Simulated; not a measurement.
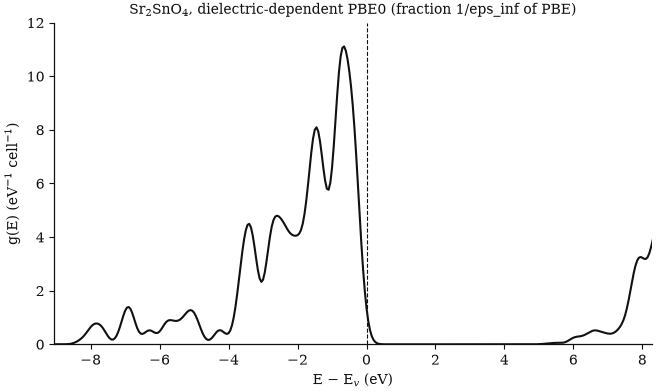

Density of states. Energies are counted from the top of the valence band. The curve is built from the levels of the k mesh with Gaussians 0.4 eV wide, which also blur the band edges.

This input was run:

```
crystal:
  lattice:
    - [-2.0284084864, 2.0284084864, 6.3112559157]
    - [2.0284084864, -2.0284084864, 6.3112559157]
    - [2.0284084864, 2.0284084864, -6.3112559157]
  atoms:
    - { symbol: Sr, position: [0.3536834286, 0.3536834286, 0.0] }
    - { symbol: Sr, position: [0.6463165714, 0.6463165714, 0.0] }
    - { symbol: Sn, position: [0.0, 0.0, 0.0] }
    - { symbol: O, position: [0.1633164825, 0.1633164825, 0.0] }
    - { symbol: O, position: [0.8366835175, 0.8366835175, 0.0] }
    - { symbol: O, position: [0.0, 0.5, 0.5] }
    - { symbol: O, position: [0.5, 0.0, 0.5] }
  host: atoms
kpoints:
  mp_grid: { grid: [6, 6, 6] }
  band_path:
    path:
      - [0.0, 0.0, 0.0]
      - [0.0, 0.0, 0.5]
      - [0.25, 0.25, 0.25]
      - [0.0, 0.5, 0.0]
      - [0.5, 0.5, -0.5]
      - [0.2758237474, 0.7241762526, -0.2758237474]
      - [-0.2758237474, 0.2758237474, 0.2758237474]
      - [-0.0516474948, 0.0516474948, 0.5]
      - [0.5, 0.5, -0.0516474948]
    npoints: 1
hamiltonian:
  xc:
    exchange: pbe
    correlation: pbe
    exx: { coeff: inverse_dielectric }
scf:
  occupations: { method: fixed }
  n_extra_bands: 5
output:
  forces: true
  stress: true
  eigenvalues: true
  write_density: true
  write_potential: true
  elf: true
  volumetric_format: npy
```

Command:
```bash
dft run input.yaml --threads 4 --pin off --max-ram 7372MiB --backend cpu --events-out ev --progress --plain --runs-dir out
```

Is there a gap at the Fermi level, and how wide?

There is a gap; over the k points computed it is 5.28 eV (indirect; the smallest direct gap is 5.65 eV).

Where is the tallest peak of the filled states in the window?

Within the window shown, the tallest peak of the filled states lies 0.6 eV under the valence-band top, at about 11 states per eV and cell.

How wide is the upper valence band?

The upper group of valence states starts about 8.3 eV under the valence-band top, with a gap beneath it; it holds about 24 electrons a cell.

Cost: the calculation behind this (7 atoms in its input) needed 7.2 min on 4 threads of Intel Xeon Platinum 8259CL (Skylake/Cascade Lake). The machine was shared with other jobs. The program was a development build.
